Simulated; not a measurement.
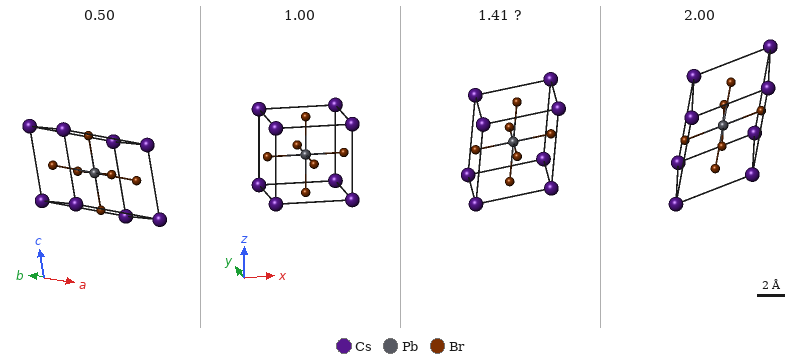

Energy scan for crystalline CsPbBr₃ (Pm-3m), in which the ratio of the cell's length along [111] to its lengths across, counted as 1 for the reference, is changed at fixed volume (a trigonal path), with the atoms kept at their fractional coordinates. x, y and z are the Cartesian axes of the input. The picture is a ball-and-stick view of the cell of the calculation, seen slightly off an axis.

Level of theory: DFT PBE, scalar-relativistic, plane waves, PAW. Settings: plane-wave cutoff 420 eV; k-point mesh 6 × 6 × 6; occupations gaussian; smearing width 0.05 eV; no spin polarisation. Energies (free energies at the smearing named) are counted from the cell as listed in its source, which wasn't relaxed.

```csv
axial ratio over its reference value,ΔE (meV/atom)
0.50,499
0.60,236
0.71,95
0.85,19
0.93,4
1.00,0
1.08,4
1.20,25
1.41,?
1.70,314
2.00,662
```

> One row is withheld. What is its energy?

A straight line between the two neighbours gives 146 meV/atom. A cubic through the four nearest rows (1.08, 1.20, 1.70, 2.00) gives, with Lagrange weights, (−0.5249)(4) + (1.1763)(25) + (0.4396)(314) + (−0.0910)(662) = 105 meV/atom. The calculation gives 103 meV/atom, so the cubic is 2 meV/atom too high and the straight line 43 meV/atom too high, as the curve bends upwards here.

The whole profile:

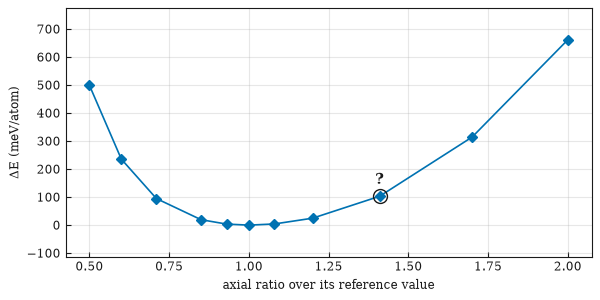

Cost: 11 of the runs behind this (PBE single point; inputs of 5 atoms) took 6.4 to 13 s of wall time each (median 9.7 s), on one thread of Arm Neoverse V1. Launch command: `dft run input.yaml --threads 1 --pin off --max-ram 2560MiB --backend cpu --events-out ev --progress --plain --runs-dir out`. The hosts were shared, and the program was a development build.
